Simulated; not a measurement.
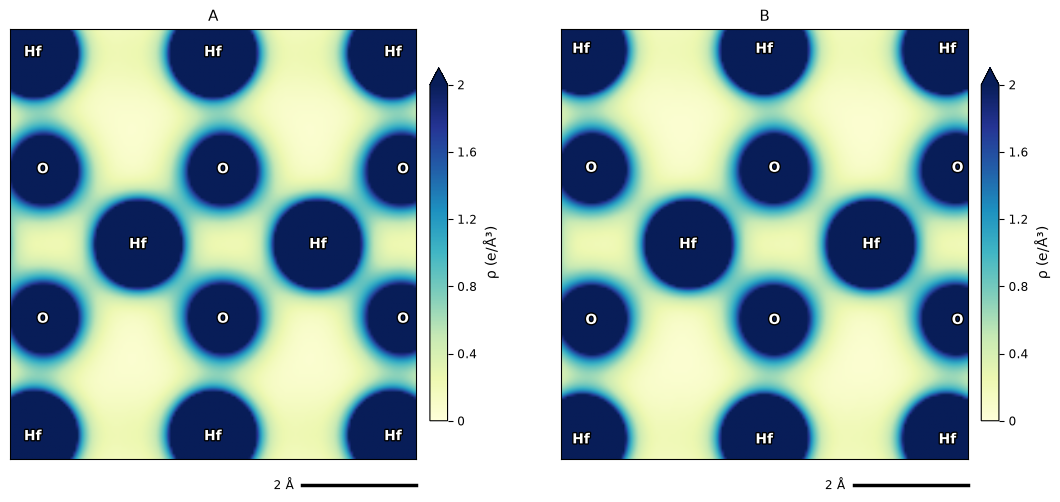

HfO$_{2}$. The valence electron density of two cells that differ in size, on the (11̄0) plane of each (indices in the axes of the calculation cell), at one length scale and on one colour scale: B has 12.5 Å³ an atom and A 11.9.

Space group P-42₁m; a point of a scan over the structure, not its minimum; a cell that goes back to a database of computed crystals (as listed there, or changed since), not necessarily the ambient phase; PAW files of the earlier set (soft_1).

Level of theory: DFT PBE, scalar-relativistic, plane waves, PAW.

> What does the compression do to the bonding and the properties?

From the larger cell to the smaller, the shortest Hf–O contact goes from 2.02 to 1.98 Å, and the density at its midpoint from 0.82 to 0.88 e/Å³; Hf–Hf goes from 3.21 to 3.16 Å, and the density at its midpoint from 0.21 to 0.23 e/Å³; the pressure goes from 6 to 20 GPa; the Kohn–Sham gap goes from 4.1 eV to 4.3 eV.

Cost: of two timed runs behind this (PBE single point; inputs of 6 atoms), the shorter took 30 s of wall time and the longer 32 s, on 2 threads of Arm Neoverse N1. The hosts were shared, and the program was a development build.
